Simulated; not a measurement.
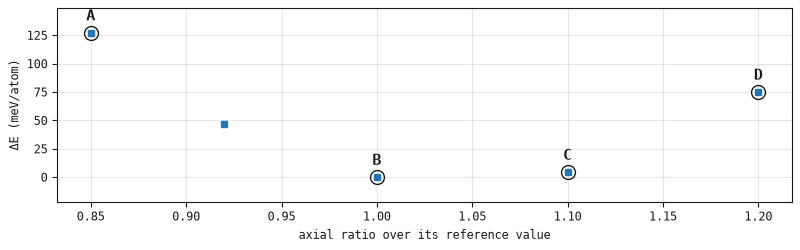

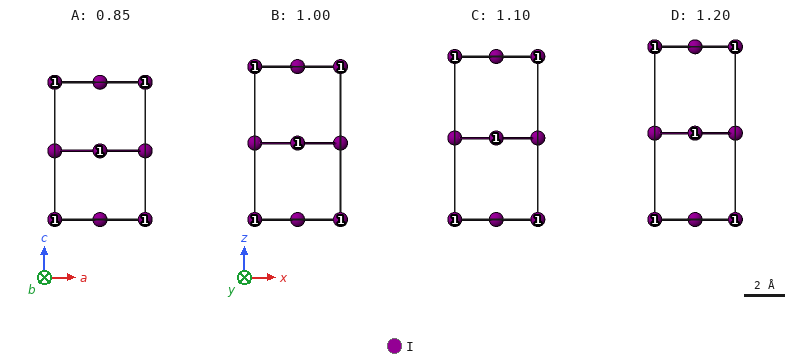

Solid I (Fmmm): the ratio of the cell's length along z to its lengths across, counted as 1 for the reference, is changed at fixed volume (a c/a path), with the atoms kept at their fractional coordinates. x, y and z are the Cartesian axes of the input. The lettered frames are marked on the plot. Style: ball-and-stick. Shown: the conventional cell (4 times the calculation's cell), along the b axis. Lengths and directions refer to the drawn axes.

Method: DFT LDA, scalar-relativistic, plane waves, PAW. (plane-wave cutoff 420 eV; k-point mesh 18 × 18 × 18; occupations gaussian; smearing width 0.15 eV; no spin polarisation). Energies (free energies at the smearing named) are counted from the cell as listed in its source, which wasn't relaxed.

### Describe the profile.

Of the computed points the lowest is at the relative ratio 1.00, 0.0 meV/atom. The end points stand at 127.2 meV/atom (0.85) and 75.0 meV/atom (1.20). The unrelaxed reference is under a pressure of −2.2 GPa. The distortion keeps the space group Fmmm. At the relative ratio 1.20 the cell of the drawing goes a 4.384 → 4.126 Å, b 4.731 → 4.452 Å, c 7.820 → 8.830 Å.

The computed points:

| axial ratio over its reference value | ΔE (meV/atom) |
| --- | --- |
| 0.85 | 127.2 |
| 0.92 | 47.2 |
| 1.00 | 0.0 |
| 1.10 | 4.3 |
| 1.20 | 75.0 |

Limits of the set-up: an odd number of electrons was run without spin polarisation, which fails if the electron would localise.

Time and hardware: 5 of the runs behind this (LDA single point) took 11 to 12 s of wall time each (median 11 s), on one thread (processor not recorded). Launch command: `dft run input.yaml --threads 1 --pin off --max-ram 1228MiB --backend cpu --events-out ev --progress --plain --runs-dir out`. The program was a development build.
